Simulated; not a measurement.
SnSb: several calculations on one system

## 1. Relaxation

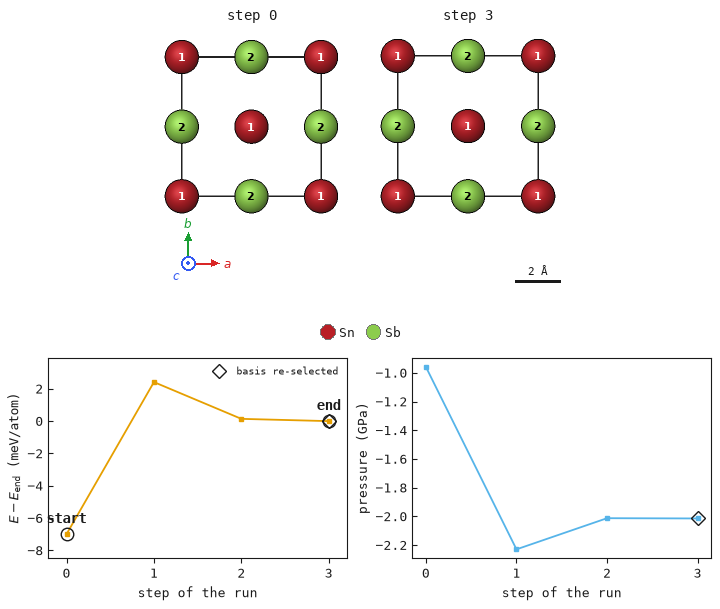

First and last geometry of a relaxation of solid SnSb (set up in Fm-3m), with the history of the run. A spheres-only model of the conventional cell (4 times the calculation's cell), seen along the c axis. Lengths and directions refer to the drawn axes.

Case: relaxed at -2 GPa.

Computed with DFT PBE, scalar-relativistic, plane waves, PAW. Settings: plane-wave cutoff 420 eV; k-point mesh 12 × 12 × 12; occupations gaussian; smearing width 0.1 eV; target pressure -2 GPa; no spin polarisation; cell and atoms relaxed; force threshold 0.008 eV/Å; at most 50 steps.

### Did the run converge, and what did it change?

It converged. Over 2 accepted moves (3 points after the start) the energy rises by 7.0 meV per atom. With the target pressure of -2 GPa, the enthalpy E + pV changes by −2.3 meV per atom. All forces vanish by symmetry, so only the cell relaxes. Pressure: −0.96 GPa at the start and −2.01 GPa at the end. At 1 point the geometry stayed and the basis and grid were re-selected for the new cell (energy shift of 0.1 meV per atom at most each time). No atom moves by more than 0.005 Å relative to the cell. The volume changes by +2.5 %, with a = b = c 6.229 → 6.280 Å (+0.8 %). Near-neighbour distances that change, for instance: Sn1–Sb2 3.115 → 3.140 Å. The space group stays Fm-3m (No. 225).

## 2. Relaxation

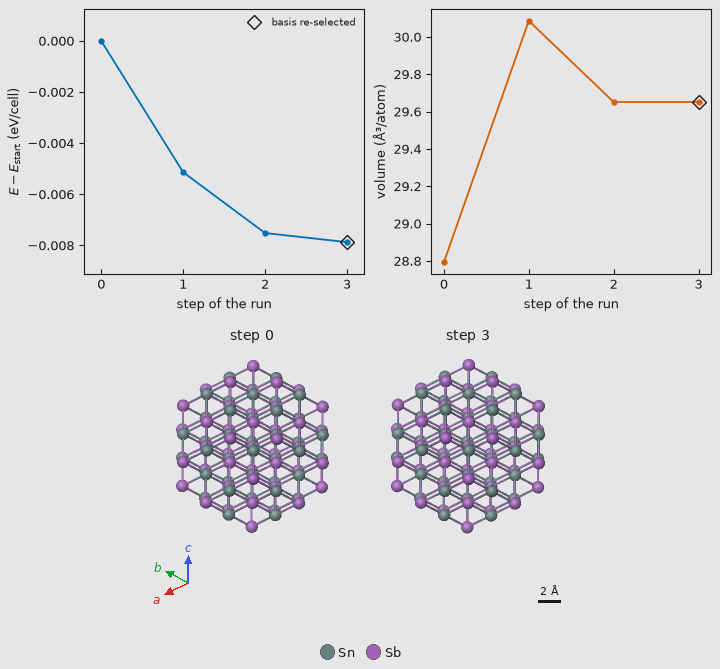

First and last geometry of a relaxation of solid SnSb (set up in Fm-3m), with the history of the run. A ball-and-stick model of the conventional cell (4 times the calculation's cell), seen from a free direction. Lengths and directions refer to the drawn axes.

Method: DFT PBE, scalar-relativistic, plane waves, PAW. Settings: plane-wave cutoff 420 eV; k-point mesh 12 × 12 × 12; occupations gaussian; smearing width 0.1 eV; no spin polarisation; cell and atoms relaxed; force threshold 0.005 eV/Å; at most 80 steps.

Did the run converge, and what did it change?

Answer. It converged. The energy falls by 7.9 meV per cell of the calculation in 2 accepted moves (3 points after the start). All forces vanish by symmetry, so only the cell relaxes. Pressure: 1.56 GPa at the start and −0.05 GPa at the end. At 1 point the geometry stayed and the basis and grid were re-selected for the new cell (energy shift of 0.4 meV per cell of the calculation at most each time). The atoms keep their places relative to the cell (all moves are under 0.005 Å). The drawn cell changes as follows: a = b = c 6.130 → 6.190 Å (+1.0 %); the volume changes by +3.0 %. Near-neighbour distances that change, for instance: Sb–Sn 3.065 → 3.095 Å. The space group stays Fm-3m (No. 225). The run took of the order of 12 core-seconds on a shared host.

## 3. A change

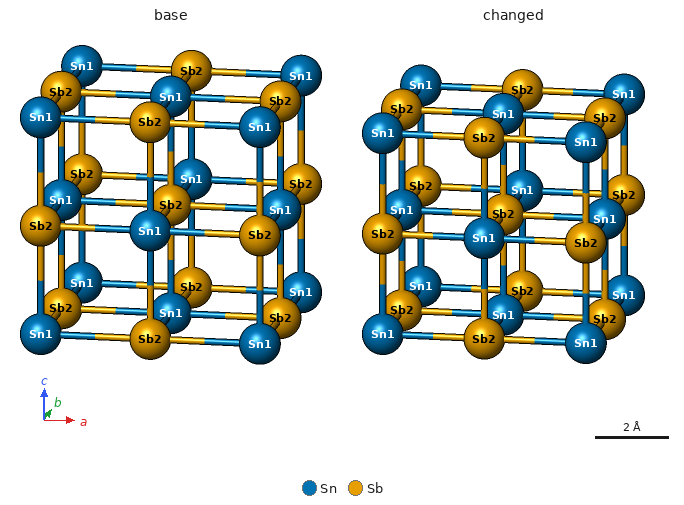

Left: crystalline SnSb (set up in Fm-3m). Right: the same structure after one change, at the same scale. Style: ball-and-stick. Shown: the conventional cell (4 times the calculation's cell), slightly off an axis. Lengths and directions refer to the drawn axes.

Level of theory: DFT PBE, scalar-relativistic, plane waves, PAW. (plane-wave cutoff 420 eV; k-point mesh 12 × 12 × 12; occupations gaussian; smearing width 0.1 eV; no spin polarisation)

The crystal is put under a hydrostatic pressure of 20 GPa. Cell and atoms are relaxed at that pressure.

### And its effect?

Energy change: +300 meV per atom. The pressure goes from 0.0 to 20.0 GPa. The volume changes by −20.3 %, with a = b = c 6.190 → 5.739 Å (−7.3 %). The atoms keep their places relative to the cell (all moves are under 0.005 Å). Some distances before and after: Sb–Sn 3.095 → 2.869 Å. The space group stays Fm-3m (No. 225).
